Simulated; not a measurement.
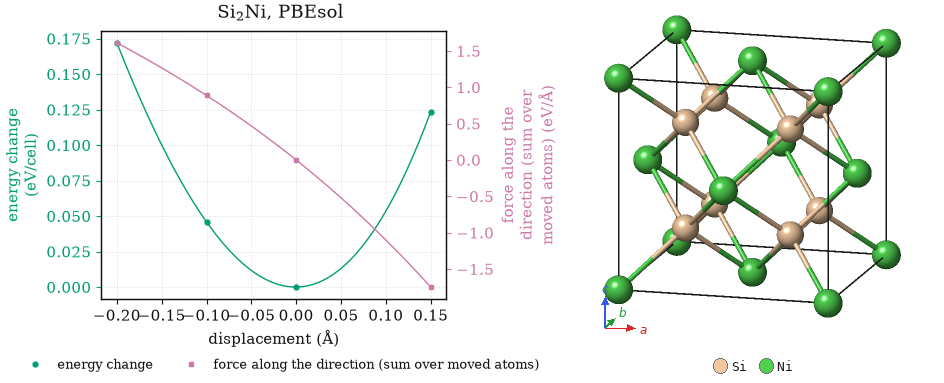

The picture above shows the energy change and force along the direction (sum over moved atoms) against displacement for Si₂Ni, space group Fm-3m (No. 225). The cell is drawn beside the plot.

The given structure:
```yaml
crystal:
  lattice:
    - [5.39141, 0.00000, 0.00000]
    - [0.00000, -5.39141, 0.00000]
    - [0.00000, 0.00000, -5.39141]
  atoms:
    - { symbol: Si, position: [0.25000, 0.25000, 0.25000] }
    - { symbol: Si, position: [0.75000, 0.75000, 0.25000] }
    - { symbol: Si, position: [0.75000, 0.25000, 0.75000] }
    - { symbol: Si, position: [0.25000, 0.75000, 0.75000] }
    - { symbol: Si, position: [0.75000, 0.75000, 0.75000] }
    - { symbol: Si, position: [0.25000, 0.25000, 0.75000] }
    - { symbol: Si, position: [0.25000, 0.75000, 0.25000] }
    - { symbol: Si, position: [0.75000, 0.25000, 0.25000] }
    - { symbol: Ni, position: [0.00000, 0.00000, 0.00000] }
    - { symbol: Ni, position: [0.50000, 0.50000, 0.00000] }
    - { symbol: Ni, position: [0.50000, 0.00000, 0.50000] }
    - { symbol: Ni, position: [0.00000, 0.50000, 0.50000] }
```

How it was computed, with an electronic-structure code: one atom of a crystal moved along a line, all else fixed, by plane-wave density functional theory with PAW datasets, free energies less that of the undisturbed cell; scalar-relativistic. Level: PBEsol, no spin polarisation.

```tsv
setting	value
wave cutoff	420 eV
k mesh	10×10×10
occupations	Gaussian
smearing width	0.15 eV
k shift	(0, 0, 0) (mesh steps)
start	relaxed
moved atom	1
direction	(-0.5774, 0.5774, 0.5774) (Cartesian unit vector)
```

Does the undistorted structure sit at the bottom of the curve?

Yes: the energy rises on both sides of the starting structure, which is therefore a minimum along this path.

Read off the course of the force along the direction (sum over moved atoms).

It falls from 1.61 eV/Å at displacement −0.20 Å to −1.75 eV/Å at 0.15 Å, and changes sign near 0.00 Å.

Note: no spin polarisation, a magnetic state may lie lower.

The computed values:

| displacement (Å) | energy change (eV/cell) | force along the direction (sum over moved atoms) (eV/Å) |
| --- | --- | --- |
| −0.20 | 0.1721 | 1.61 |
| −0.10 | 0.0459 | 0.89 |
| 0.00 | 0.0000 | 0.00 |
| 0.15 | 0.1236 | −1.75 |

Time and hardware: 4 of the runs behind this (PBEsol single point; inputs of 12 atoms) took 42 s to 1.8 min of wall time each, on one thread of Intel Xeon Platinum 8259CL (Skylake/Cascade Lake). Launch command: `dft run input.yaml --threads 1 --pin off --max-ram 2560MiB --backend cpu --events-out ev --progress --plain --runs-dir out`. The hosts were shared, and the program was a development build.
